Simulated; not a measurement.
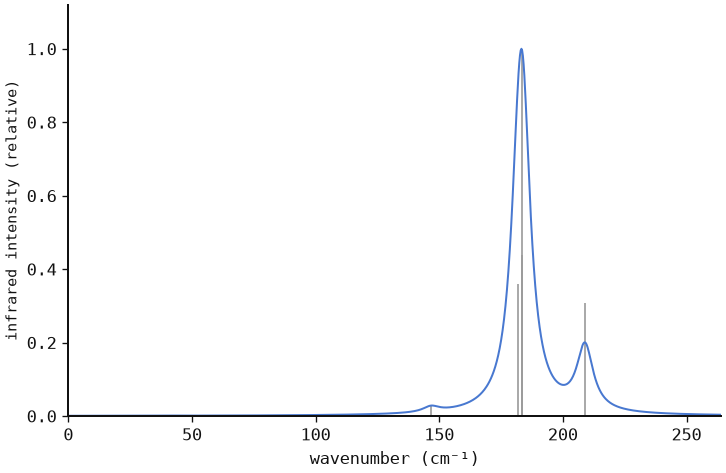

The plot gives the computed infrared spectrum of the zone-centre phonons for ZnCdSe₂, space group P3m1 (No. 156). Lines are broadened by Lorentzians of 8 cm⁻¹ full width; the spectrum is scaled to its strongest line. These are zero-field (TO) frequencies; inactive modes don't show.

The given structure:
```cif
data_structure
_symmetry_space_group_name_H-M 'P 1'
_symmetry_Int_Tables_number 1
_cell_length_a 4.1260
_cell_length_b 4.1260
_cell_length_c 6.8267
_cell_angle_alpha 90.000
_cell_angle_beta 90.000
_cell_angle_gamma 120.000
_cell_volume 100.65
loop_
_atom_site_label
_atom_site_type_symbol
_atom_site_fract_x
_atom_site_fract_y
_atom_site_fract_z
_atom_site_occupancy
Zn1 Zn 0.00000 0.00000 0.00125 1
Cd1 Cd 0.66667 0.33333 0.49350 1
Se1 Se 0.66667 0.33333 0.10920 1
Se2 Se 0.00000 0.00000 0.64405 1
```

Method: perturbation theory at the zone centre of a relaxed insulator, optical modes (intensities summed over a level), dielectric tensors and Born charges, a negative frequency is imaginary, spin-unpolarised plane waves. Level: PBEsol.

```
            setting   value
periodic directions       3
         potentials     PAW
        wave cutoff  420 eV
             k mesh   6×6×4
```

Question: Which are the strongest infrared lines?

Answer: The strongest infrared line is at 183.6 cm⁻¹, followed by 183.3 (44 % of it), 181.7 (36 % of it) and 208.9 (31 % of it).

Caveats: field response not settled on the k mesh.

Time and hardware: the PBEsol phonon run behind this took 4.5 min of wall time on 2 threads of Arm Neoverse V2, with a peak memory of 1.8 GiB. Command: `dft run input.yaml --threads 2 --pin off --max-ram 2211MiB --backend cpu --events-out ev --progress --plain --runs-dir out`. The host was shared, and the program was a development build.
